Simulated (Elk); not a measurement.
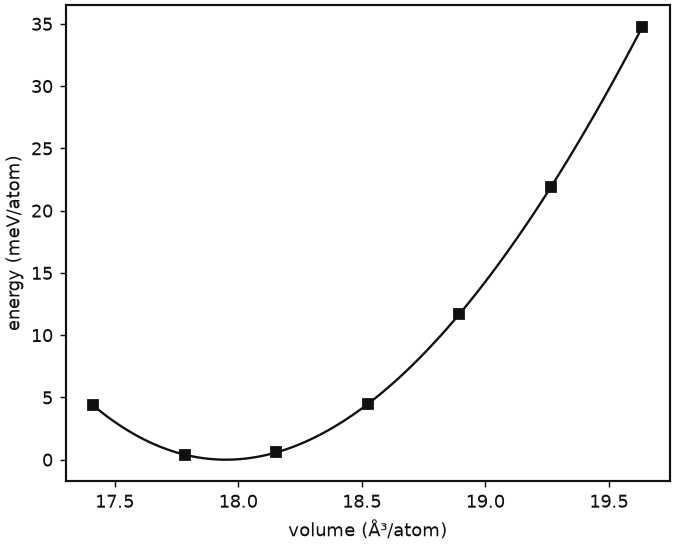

The figure shows the energy against volume.

How it was computed, with Elk 11.2.3 (patched build): all-electron LAPW DFT, no spin polarisation; energies at scaled volumes of the given cell, shape and fractions fixed, counted from the fit's minimum, third-order Birch-Murnaghan fit. Level: LDA.

Q: For which of these solids was it computed?
A. Sb, Fm-3m (No. 225)
B. Ge, I4_1/amd (No. 141)
C. Bi, Im-3m (No. 229)

A: B, Ge: energy from 0.41 meV/atom to 34.77 meV/atom, V0 17.95 Å³/atom, B0 82.4 GPa. The others give: Bi, energy from 0.16 meV/atom to 70.93 meV/atom, V0 29.4 Å³/atom, B0 65.1 GPa; Sb, energy from 0.10 meV/atom to 45.83 meV/atom, V0 25.71 Å³/atom, B0 66.1 GPa.

For Bi, limits of the calculation: spin-orbit coupling left out, heavy elements.

For Ge, limits of the calculation: shape and atomic fractions are frozen while scaling, which makes layered, chain and framework solids too stiff.

Timing: 3 timed runs behind this (LDA equation of state) took 91 s to 17 min of wall time each, on 2 threads of Arm Neoverse V1 or Arm Neoverse V2. Launch command: `OMP_NUM_THREADS=2 elk`. The hosts were shared, so the times are rough.
